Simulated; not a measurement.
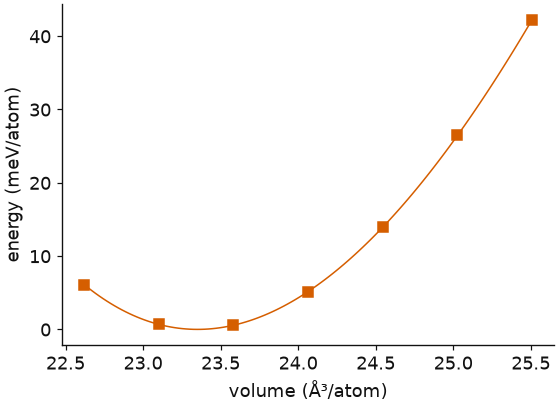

The plot gives the computed energy against volume for SnS₂, space group P6_3mc (No. 186).

Structure:
```cif
data_structure
_symmetry_space_group_name_H-M 'P 1'
_symmetry_Int_Tables_number 1
_cell_length_a 3.6758
_cell_length_b 3.6758
_cell_length_c 12.3389
_cell_angle_alpha 90.000
_cell_angle_beta 90.000
_cell_angle_gamma 120.000
_cell_volume 144.39
loop_
_atom_site_label
_atom_site_type_symbol
_atom_site_fract_x
_atom_site_fract_y
_atom_site_fract_z
_atom_site_occupancy
Sn1 Sn 0.66667 0.33333 0.12501 1
Sn2 Sn 0.33333 0.66667 0.62501 1
S1 S 0.00000 0.00000 0.50659 1
S2 S 0.00000 0.00000 0.00659 1
S3 S 0.33333 0.66667 0.24340 1
S4 S 0.66667 0.33333 0.74340 1
```

How it was computed, with an electronic-structure code: all-electron LAPW DFT, no spin polarisation; energies at scaled volumes of the given cell, shape and fractions fixed, counted from the fit's minimum, third-order Birch-Murnaghan fit. Level: LDA.

k mesh 8×8×3; occupations Fermi–Dirac; smearing width 0.05 eV; potentials all electron LAPW, scalar relativistic; program settings basis error eV/atom 0.002.

This calculation gives: equilibrium volume 23.35 Å³/atom and bulk modulus 80.5 GPa.

Now the level changes from LDA to PBEsol. What happens?

The equilibrium volume rises from 23.35 to 23.88 Å³/atom (+2.3 %) and the bulk modulus falls from 80.5 to 75.9 GPa (−5.7 %).

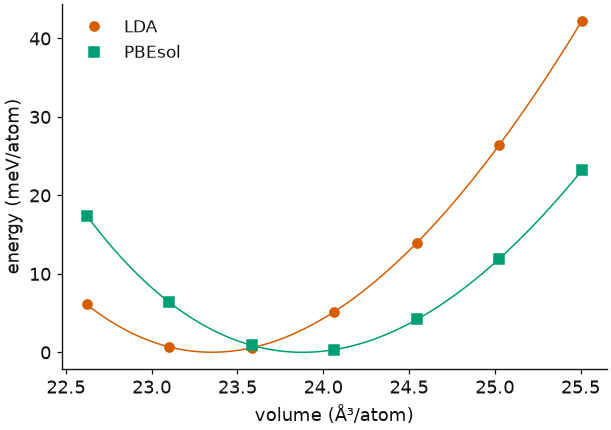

The two results together.

For both, limits of the calculation: the atomic fractions, and in a volume scan the shape, are frozen while scaling, which makes layered, chain and framework solids too stiff.

V0 and the bulk modulus come from third-order Birch–Murnaghan fits.

Wall-clock times with 6 atoms in the input: LDA equation of state, 47 s; PBEsol equation of state, 50 s. They ran on 4 threads of Intel Xeon 6975P-C (Granite Rapids). The times give a sense of scale, and aren't a controlled comparison. The hosts were shared with other jobs. The program was a development build.
